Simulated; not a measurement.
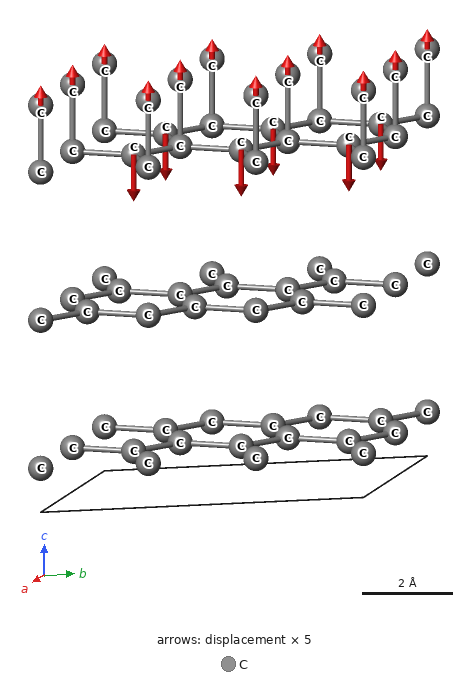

A constrained relaxation of a slab of composition C (cut from the P6_3/mmc phase). The starting structure is drawn; red arrows show the displacements, magnified 5 times.

The picture is a ball-and-stick view of the 2 × 3 repeat of the cell, outlined in the plane, without the vacuum, seen slightly off an axis.

Case: C put at a top C site. The slab is the (0 0 1) face of C with C on it. 2 atoms are held fixed.

Level of theory: DFT PBE+D3(BJ), scalar-relativistic, plane waves, PAW.

Input file:
```yaml
crystal:
  lattice:
    - [2.4649796692, 0.0, 0.0]
    - [-1.2324898346, 2.1347350134, 0.0]
    - [0.0, 0.0, 25.7384334293]
  atoms:
    - { symbol: C, position: [0.0, 0.0, 0.3302454386] }
    - { symbol: C, position: [0.3333333333, 0.6666666667, 0.3302454294] }
    - { symbol: C, position: [0.0, 0.0, 0.4611476012] }
    - { symbol: C, position: [0.6666666667, 0.3333333333, 0.4611475919] }
    - { symbol: C, position: [0.0, 0.0, 0.5920497637] }
    - { symbol: C, position: [0.3333333333, 0.6666666667, 0.5920497545] }
    - { symbol: C, position: [0.0, 0.0, 0.651105417] }
basis:
  ecutwfc: 420
kpoints:
  mp_grid: { grid: [12, 12, 1] }
hamiltonian:
  xc: pbe
  dispersion: d3bj
scf:
  occupations: { method: gaussian, width: 0.1 }
output:
  forces: true
  eigenvalues: true
  write_density: true
  write_potential: true
  elf: true
  volumetric_format: npy
relax:
  adjacent_minimum: "off"
  f_tol: 0.03
  max_steps: 70
  constraints: [{ sites: [0, 1] }]
efield:
  axis: 3
  dipole_correction: true
  ramp_width: 0.04
```

Command:
```bash
dft run input.yaml --threads 1 --pin off --max-ram 2560MiB --backend cpu --events-out ev --progress --plain --runs-dir out
```

Q: What did the optimiser do to the structure, and how much energy did it gain?

A: The atom that moves furthest is C6 (0.21 Å along the normal (−c)). The cell doesn't change. Among the contacts that change: C5–C7 1.520 → 1.611 Å, C5–C6 1.423 → 1.439 Å. Among the angles between lasting bonds that change: C6–C5–C7 90.0° → 98.5°, C6–C5–C6 120.0° → 117.9°. Over 5 accepted moves (8 points after the start) the energy falls by 0.406 eV per cell of the calculation. Largest force component: 3 eV/Å at the start, 0.0017 eV/Å at the end. The line search rejected the trial steps at points 5, 7 of the run, counted from 0. 1 step only repeated the SCF at the same geometry.

Limits of the set-up: the periodic images lie only 2.5 Å apart, so the values are limited by the cell's size.

The PBE+D3(BJ) relaxation behind this (7 atoms in its input) needed 65 s (wall time) on one thread of Arm Neoverse V2, with a peak memory of 0.34 GiB. The host was shared with other jobs. The program was a development build.
